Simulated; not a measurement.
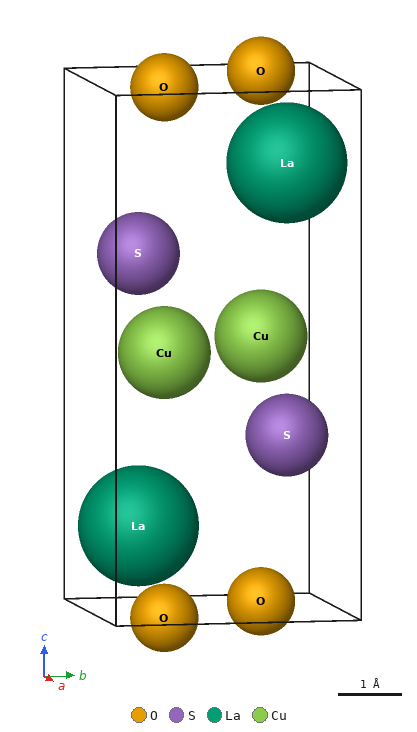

The image is a spheres-only drawing of a crystal, viewed slightly off an axis. The box is the simulation cell; atoms on or close to its faces, edges and corners are drawn wherever they repeat.

```
CELL_PARAMETERS angstrom
4.02099 0.00000 0.00000
0.00000 4.02099 0.00000
0.00000 0.00000 8.57016
ATOMIC_POSITIONS crystal
O 0.25000 0.75000 0.00000
O 0.75000 0.25000 0.00000
S 0.25000 0.25000 0.66100
S 0.75000 0.75000 0.33900
La 0.25000 0.25000 0.14780
La 0.75000 0.75000 0.85220
Cu 0.25000 0.75000 0.50000
Cu 0.75000 0.25000 0.50000
```

Results below were computed with an electronic-structure code, DFT, PAW plane waves, r2SCAN; the settings were wavefunction cutoff 500 eV, 6×6×3 k-mesh, Gaussian smearing of 0.046 eV, no spin polarisation.

What net charge does each kind of atom have (Bader)?

La +2.05 e; Cu +0.43 e; S -1.14 e; O -1.34 e.

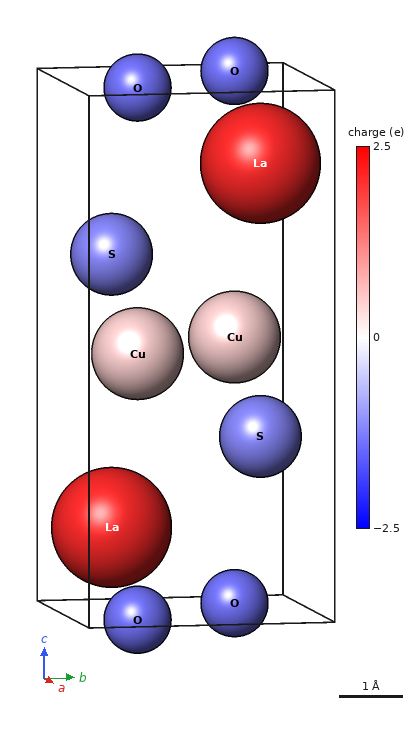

The atoms coloured by those charges.

The model is a structure as deposited in the Crystallography Open Database, scaled to 101.9 % of the listed volume; its atoms and cell weren't optimised. The program was used for an electronic-structure calculation on it.

The run behind this (8 atoms in its input) took 98 s of wall time on one thread (processor not recorded). The program was a development build.
